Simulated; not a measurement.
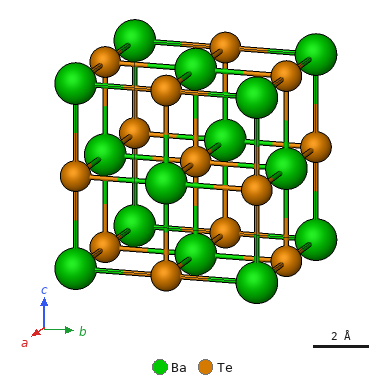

A ball-and-stick rendering, viewed slightly off an axis. The conventional unit cell is outlined; an atom on or near a face, edge or corner is repeated at each equivalent position.

Work out the formula from the picture.

Answer. BaTe. The cell holds 4 Ba, 4 Te, counting shared atoms by their share.

What kind of lattice is this?

Answer. Face-centred cubic.

What space-group symmetry does the structure have?

Answer. Fm-3m (No. 225), with Ba on 4a and Te on 4b.

Which prototype does it follow?

Answer. Rock salt (NaCl type).

What surrounds each Te atom?

Answer. Each Te has six Ba in an octahedral arrangement at about 3.5 Å.

Is the bonded network molecular, chain-like, layered or three-dimensional?

Answer. The bonds build a three-dimensional framework.

Starting structure: a structure listed in the Materials Project. The picture shows the end point of a geometry optimisation with DFT PBE+D3(BJ), scalar-relativistic, plane waves, PAW.

Time and hardware: the PBE+D3(BJ) cell relaxation behind this (2 atoms in its input) took 26 s of wall time on one thread of Arm Neoverse N1, with a peak memory of 0.4 GiB. The host was shared, so the time is rough. The program was a development build.
